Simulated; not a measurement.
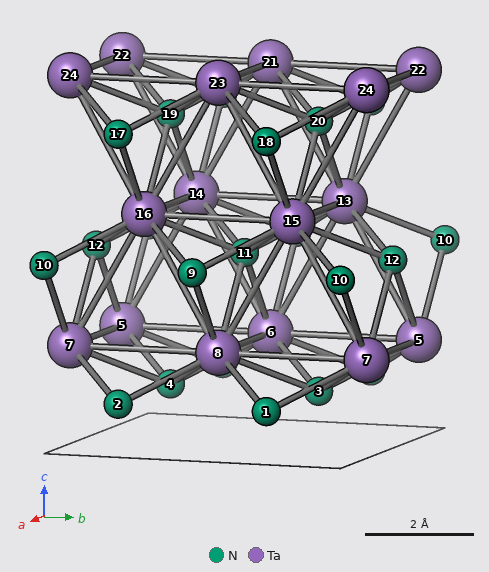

This is the input geometry for a constrained relaxation of a slab of composition TaN (cut from the P-6m2 phase). The picture is a ball-and-stick view of the cell of the calculation, outlined in the plane, without the vacuum, seen slightly off an axis.

Case: clean slab, lower planes held. The slab is the (1 0 0) face of TaN. 12 atoms are held fixed.

These are results of DFT PBE+D3(BJ), scalar-relativistic, plane waves, PAW, not measurements.

Input
```yaml
crystal:
  lattice:
    - [5.7615861975, 0.0, 0.0]
    - [0.0, 5.8570264689, 0.0]
    - [0.0, 0.0, 21.9177226648]
  atoms:
    - { symbol: "N", position: [0.0, 0.75, 0.3650014248] }
    - { symbol: "N", position: [0.0, 0.25, 0.3650014248] }
    - { symbol: "N", position: [0.5, 0.75, 0.3650014248] }
    - { symbol: "N", position: [0.5, 0.25, 0.3650014248] }
    - { symbol: Ta, position: [0.25, 0.0, 0.4035724463] }
    - { symbol: Ta, position: [0.25, 0.5, 0.4035724463] }
    - { symbol: Ta, position: [0.75, 0.0, 0.4035724463] }
    - { symbol: Ta, position: [0.75, 0.5, 0.4035724463] }
    - { symbol: "N", position: [0.0, 0.5, 0.4807144893] }
    - { symbol: "N", position: [0.0, 0.0, 0.4807144893] }
    - { symbol: "N", position: [0.5, 0.5, 0.4807144893] }
    - { symbol: "N", position: [0.5, 0.0, 0.4807144893] }
    - { symbol: Ta, position: [0.25, 0.75, 0.5192855107] }
    - { symbol: Ta, position: [0.25, 0.25, 0.5192855107] }
    - { symbol: Ta, position: [0.75, 0.75, 0.5192855107] }
    - { symbol: Ta, position: [0.75, 0.25, 0.5192855107] }
    - { symbol: "N", position: [0.0, 0.25, 0.5964275537] }
    - { symbol: "N", position: [0.0, 0.75, 0.5964275537] }
    - { symbol: "N", position: [0.5, 0.25, 0.5964275537] }
    - { symbol: "N", position: [0.5, 0.75, 0.5964275537] }
    - { symbol: Ta, position: [0.25, 0.5, 0.6349985752] }
    - { symbol: Ta, position: [0.25, 0.0, 0.6349985752] }
    - { symbol: Ta, position: [0.75, 0.5, 0.6349985752] }
    - { symbol: Ta, position: [0.75, 0.0, 0.6349985752] }
basis:
  ecutwfc: 420
kpoints:
  mp_grid: { grid: [3, 3, 1] }
hamiltonian:
  xc: pbe
  dispersion: d3bj
scf:
  occupations: { method: gaussian, width: 0.1 }
output:
  forces: true
  eigenvalues: true
  write_density: true
  write_potential: true
  elf: true
  volumetric_format: npy
relax:
  adjacent_minimum: "off"
  f_tol: 0.03
  max_steps: 70
  constraints: [{ sites: [0, 1, 2, 3, 4, 5, 6, 7, 8, 9, 10, 11] }]
efield:
  axis: 3
  dipole_correction: true
  ramp_width: 0.04
```

Run as
```bash
dft run input.yaml --threads 4 --pin off --max-ram 10240MiB --backend cpu --events-out ev --progress --plain --runs-dir out
```

> Where does the constrained relaxation end?

Over 2 accepted moves (3 points after the start) the energy falls by 46.2 meV per cell of the calculation. The largest force component left free by the constraints goes from 0.39 to 0.018 eV/Å. The line search rejected the trial step at point 1 of the run, counted from 0. The largest moves, 0.049 Å, are those of Ta21, Ta22, Ta23 and Ta24. Ta21 goes along the normal (+c). By element the largest moves are Ta 0.049 Å, N 0.029 Å. The lattice vectors keep their values. Some distances before and after: Ta5–Ta13 2.929 → 2.956 Å, Ta13–Ta21 2.929 → 2.944 Å, N10–Ta13 2.221 → 2.233 Å.

A run of the PBE+D3(BJ) relaxation behind this (24 atoms in its input) took 32 s (wall time) on 4 threads of Intel Xeon 6975P-C (Granite Rapids), with a peak memory of 1.9 GiB. The host was shared with other jobs. The program was a development build.
